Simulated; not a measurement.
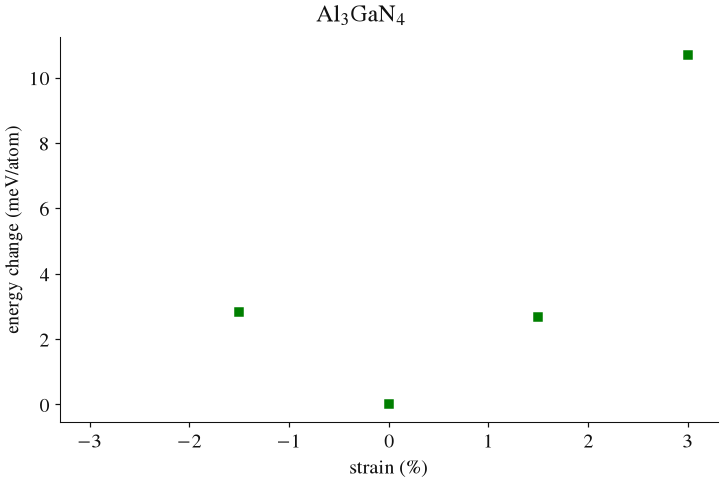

The picture above shows the energy change against strain for Al₃GaN₄, space group Pm (No. 6).

Cell as given: a = 5.043 Å, b = 3.130 Å, c = 5.418 Å, α = 90.00°, β = 90.03°, γ = 90.00°; 8 atoms.

Method: energy, stress and cell of a relaxed crystal along a series of strains, atoms and what the cell freedom names relaxed within the symmetry; plane waves with PAW datasets, Γ-centred k mesh; energies extrapolated to zero smearing. Level: PBEsol, no spin polarisation.

- wave cutoff: 420 eV
- k mesh: 6×8×4
- occupations: Gaussian
- smearing width: 0.02 eV
- strain kind: stretch along c with a and b held
- cell freedom: cell held, only c stretched

The point at strain −3.0 % is left out of the plot. What does the calculation give there?

```
strain (%)  energy change (meV/atom)
      -3.0                     11.39
```

Wall-clock times with 8 atoms in the input: PBEsol single point, 9.9 s; PBEsol relaxation (4 runs), 35 to 37 s each. They ran on 2 threads of Arm Neoverse V1. The times give a sense of scale, and aren't a controlled comparison. The hosts were shared, and the program was a development build.
